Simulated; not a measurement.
System: SiC, space group P6_3mc (No. 186).

Structure:
```
CELL_PARAMETERS angstrom
3.07520 0.00000 0.00000
-1.53760 2.66320 0.00000
0.00000 0.00000 5.04817
ATOMIC_POSITIONS crystal
Si 0.33333 0.66667 0.00460
Si 0.66667 0.33333 0.50460
C 0.33333 0.66667 0.38040
C 0.66667 0.33333 0.88040
```

Displacement pattern for amplitude 1 (x, y, z for each atom, in the order of the cell):
```json
{"atom": "Si1", "x": "-0.71", "y": "-0.71", "z": "0.00"}
{"atom": "Si2", "x": "0.71", "y": "0.71", "z": "0.00"}
{"atom": "C3", "x": "0.64", "y": "0.64", "z": "0.00"}
{"atom": "C4", "x": "-0.64", "y": "-0.64", "z": "0.00"}
```

How it was computed, with an electronic-structure code: a normal mode of the cell frozen into a crystal at growing amplitude, by plane-wave density functional theory with PAW datasets, free energies less that of the undisturbed cell; scalar-relativistic. Level: r2SCAN, no spin polarisation.

```tsv
setting	value
wave cutoff	500 eV
k mesh	12×12×6
occupations	Gaussian
smearing width	0.05 eV
k shift	(0, 0, 0) (mesh steps)
start	relaxed
```

Predict the energy change and force along the mode against mode amplitude. The mode amplitude takes the values −0.120, −0.090, −0.060, −0.030, 0.000, 0.030, 0.060, 0.090, 0.105, 0.120 Å.

The energy rises on both sides of the starting structure, which is therefore the lowest of these points. The energy change is 144.6 meV/cell at mode amplitude −0.120 Å and 149.4 meV/cell at 0.120 Å; the lowest computed point is at mode amplitude 0.000 Å (0.0 meV/cell). The force along the mode falls from 2.39 eV/Å at mode amplitude −0.120 Å to −2.51 eV/Å at 0.120 Å, and changes sign near 0.000 Å. The harmonic force constant k (E = k x²/2 near the start) is 20.4 eV/Å².

```csv
"mode amplitude, largest move (Å)",energy change (meV/cell),force along the mode (eV/Å)
-0.120,144.6,2.39
-0.090,81.6,1.80
-0.060,36.4,1.21
-0.030,9.1,0.61
0.000,0.0,0.00
0.030,9.2,-0.62
0.060,37.0,-1.24
0.090,83.7,-1.87
0.105,114.1,-2.19
0.120,149.4,-2.51
```

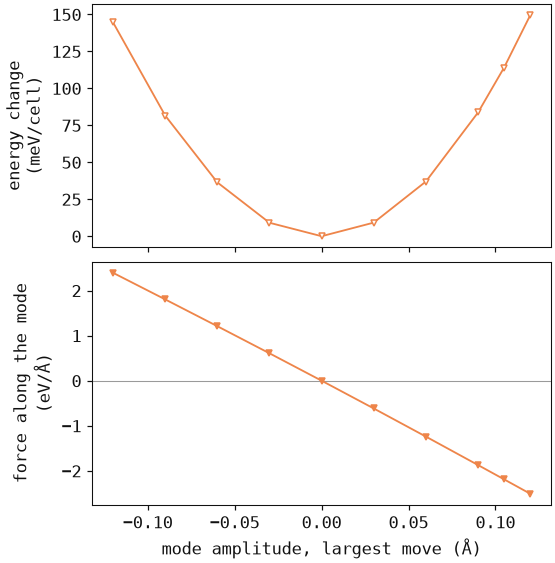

Cost: 10 of the runs behind this (r2SCAN single point; inputs of 4 atoms) took 10 to 19 s of wall time each (median 14 s), on 1 to 2 threads of Intel Xeon at 2.5 GHz (Skylake/Cascade Lake) or virtual AMD Turin (Zen 5). Launch command of the longest: `dft run input.yaml --threads 2 --pin off --max-ram 5120MiB --backend cpu --events-out ev --progress --plain --runs-dir out`. The hosts were shared, and the program was a development build.
